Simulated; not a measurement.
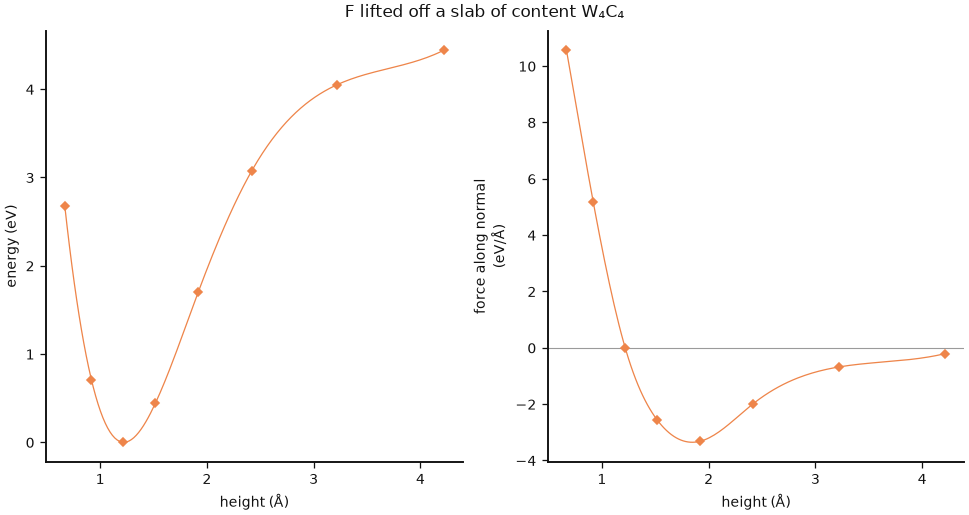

Method: energy and normal force of an adatom against its height over the highest atom of the given rigid slab, above the lowest point of a coarse grid of places, energies count from that point, plane waves with PAW datasets, Γ-centred k mesh. Level: PBEsol, no spin polarisation.

| setting | value |
| --- | --- |
| wave cutoff | 420 eV |
| k mesh | 11×8×1 |
| occupations | Gaussian |
| smearing width | 0.1 eV |
| boundary | dipole corrected |
| adsorbate | F |

Starting cell:
```xyz
9
Lattice="2.8984 0.0000 0.0000 -1.4492 3.7810 0.0000 0.0000 0.0000 24.9444" Properties=species:S:1:pos:R:3 pbc="T T T"
W     1.4492    1.6664    8.5001
C     0.0000    0.0536    8.8129
W     0.0000    3.3328   10.3771
C     1.4492    1.7200   10.6899
W    -0.0008    1.2173   12.2682
C    -0.0012    3.3690   12.5553
W     1.4482    2.8468   14.1096
C    -0.0006    1.3679   14.3897
F    -0.0006    3.2584   15.6075
```

Caption: Energy and force along normal against height for F lifted off a slab of content W₄C₄.

The energy is 2.682 eV at height 0.668 Å and 4.441 eV at 4.218 Å; the lowest computed point is at height 1.218 Å (0.000 eV), and no other minimum shows. The force along normal goes from 10.6 eV/Å at height 0.668 Å to −0.2 eV/Å at 4.218 Å, not monotonically, with a low of −3.3 eV/Å at 1.918 Å, and changes sign near 1.2 Å.

Note: no spin polarisation, a magnetic state may lie lower; without spin the lifted atom lies too high; xc potential rough in thin density.

Wall times with 9 atoms in the input: PBEsol single point (7 runs), 23 to 64 s each; PBEsol relaxation, 2.2 min. They ran on 2 threads of Intel Xeon Platinum 8488C (Sapphire Rapids). Launch command: `dft run input.yaml --threads 2 --pin off --max-ram 5120MiB --backend cpu --events-out ev --progress --plain --runs-dir out`. This isn't a like-for-like benchmark. The hosts were shared, and the program was a development build.
